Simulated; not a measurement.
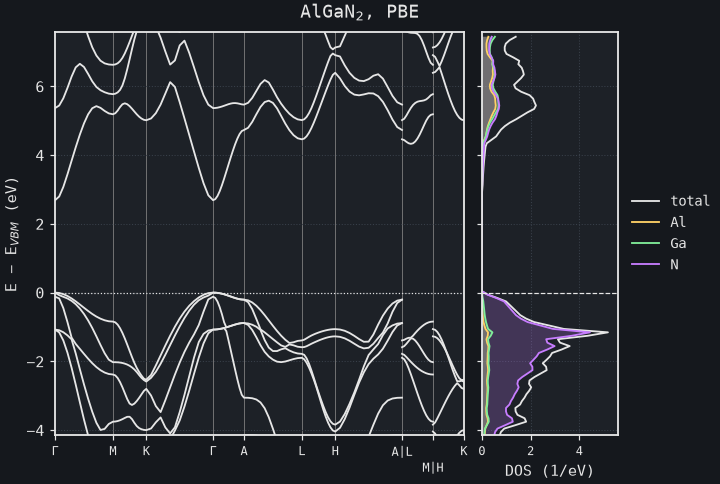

Band structure and density of states. Energies are counted from the top of the valence band. The partial curves are projected on Löwdin-orthogonalised atomic shells.

System: AlGaN2, space group P3m1 (No. 156), 4 atoms in the cell.

```cif
data_structure
_symmetry_space_group_name_H-M 'P 1'
_symmetry_Int_Tables_number 1
_cell_length_a 3.1722
_cell_length_b 3.1722
_cell_length_c 5.1427
_cell_angle_alpha 90.000
_cell_angle_beta 90.000
_cell_angle_gamma 120.000
_cell_volume 44.82
loop_
_atom_site_label
_atom_site_type_symbol
_atom_site_fract_x
_atom_site_fract_y
_atom_site_fract_z
_atom_site_occupancy
Al1 Al 0.00000 0.00000 0.99930 1
Ga1 Ga 0.66667 0.33333 0.49727 1
N1 N 0.66667 0.33333 0.11166 1
N2 N 0.00000 0.00000 0.62817 1
```

Computed with an electronic-structure code: DFT PBE, scalar-relativistic, plane waves, PAW, no spin polarisation, 9×9×6 k mesh, 420 eV cutoff.

> Is there a gap? Give its size, its kind and where the band edges lie.

A semiconductor. The gap along this path is 2.69 eV and direct: both edges lie at Γ.

> Where is the tallest peak in the window, and which states make it?

The tallest peak in the window is at −1.2 eV; by projected weight it is N (85 %).

> What are the direct gaps at A, H and Γ?

The direct gaps are 4.94 eV at A, 7.46 eV at H and 2.69 eV at Γ.

Run time: the PBE single point behind this (4 atoms in its input) took 68 s of wall time on one thread of Intel Xeon Platinum 8375C (Ice Lake). Command: `dft run input.yaml --threads 1 --pin off --max-ram 2560MiB --backend cpu --events-out ev --progress --plain --runs-dir out`. The host was shared, so the time is rough. The program was a development build.
